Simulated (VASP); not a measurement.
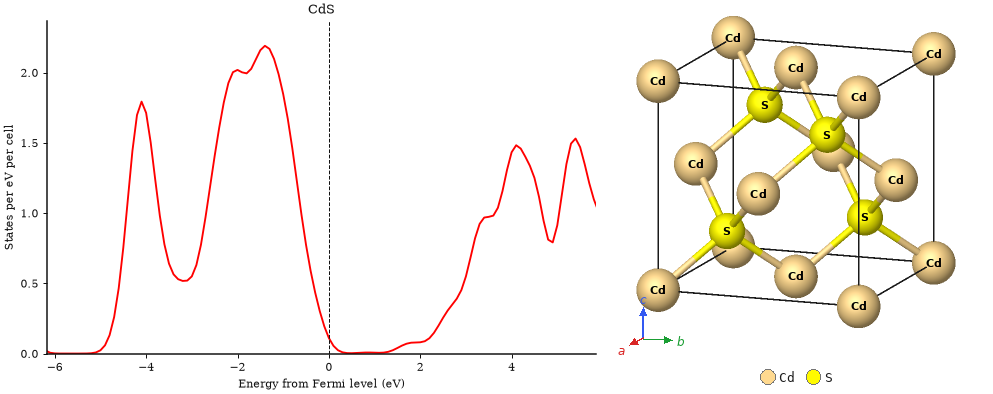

Density of states, beside the structure. Energies are counted from the Fermi level. The DOS curve is built from the levels of the k mesh with Gaussians 0.55 eV wide, which also blur the band edges; ripples of that width can come from the mesh.

Calculation on zincblende CdS, space group F-43m (No. 216), 2 atoms in the primitive cell; cubic a = 5.835 Å.

VASP; PBEsol, VASP PAW PBE potentials, release 64 (Cd, S), no spin polarisation, no spin-orbit coupling, 8×8×8 k mesh, 520 eV cutoff, Gaussian smearing of 0.03 eV.

Question: Is there a gap at the Fermi level, and how wide?

Answer: There is a gap; over the k points computed it is 1.01 eV (direct to within 0.02 eV).

The PAW data sets were made with another functional. LDA, GGA and most meta-GGA functionals understate gaps. The usual form of CdS is wurtzite, though both occur. The cell was derived from a database entry in an earlier step, so it needn't be the measured one.

Run time: the PBEsol band structure behind this (2 atoms in its input) took 82 s on one MPI rank of Intel Xeon Platinum 8175M (Skylake/Cascade Lake). Launch command: `mpirun -np 1 vasp_std > vasp.out`. The host was shared with other jobs, which can slow a run.
